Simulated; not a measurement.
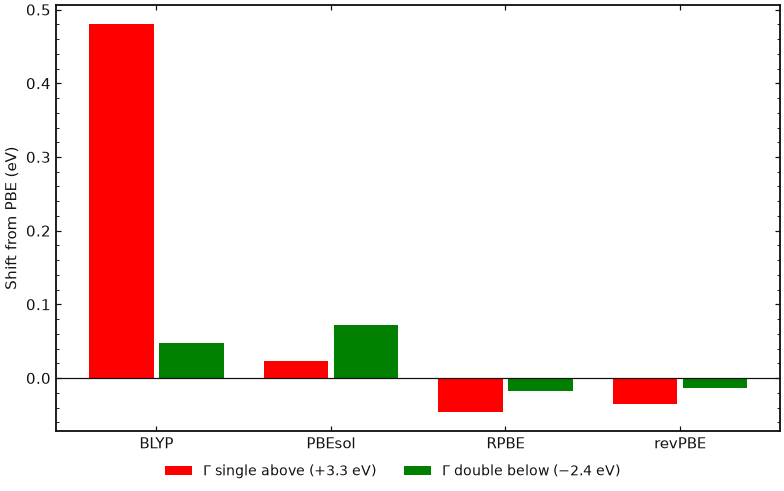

Levels near the Fermi level of Ge, space group I4_1/amd (No. 141), 2 atoms in the primitive cell (a = 5.149 Å, c = 2.795 Å (tetragonal axes)), a metal, by five methods on one cell, as shifts from PBE. Each level is counted from the Fermi level of its run and named by k point, degeneracy (spin aside) and side; the legend gives its PBE energy.

Which method departs most from PBE, and how?

BLYP: it moves Γ single above by +0.48 eV and Γ double below by +0.05 eV. At these levels the other methods stay within 0.07 eV of PBE.

```csv
method,Γ single above (eV),Γ double below (eV)
BLYP,3.73,−2.32
PBE,3.25,−2.37
PBEsol,3.27,−2.29
RPBE,3.21,−2.38
revPBE,3.22,−2.38
```

Settings. BLYP: all-electron LAPW, 11×11×11 k mesh, Fermi-Dirac smearing of 0.05 eV. PBE: all-electron LAPW, 11×11×11 k mesh, Fermi-Dirac smearing of 0.05 eV. PBEsol: all-electron LAPW, 8×8×8 k mesh, Fermi-Dirac smearing of 0.05 eV. RPBE: all-electron LAPW, 11×11×11 k mesh, Fermi-Dirac smearing of 0.05 eV. revPBE: all-electron LAPW, 11×11×11 k mesh, Fermi-Dirac smearing of 0.05 eV. No run carries moments or holds spin-orbit coupling.

This isn't the form of Ge at room conditions, which is diamond. PBEsol: the k mesh is thin for a metal, so its Fermi level is uncertain by some hundredths of an eV. The meshes or smearings differ, which moves the Fermi levels by some hundredths of an eV or more.

Wall-clock times with 2 atoms in the input: PBEsol band structure, 14 s; PBE single point, 20 s; BLYP band structure, 21 s; revPBE band structure, 21 s; RPBE band structure, 29 s. They ran on one thread of various Arm Neoverse and Intel Xeon processors. Each time covers all that its run computed. The hosts were shared, so the times are rough. The program was a development build.
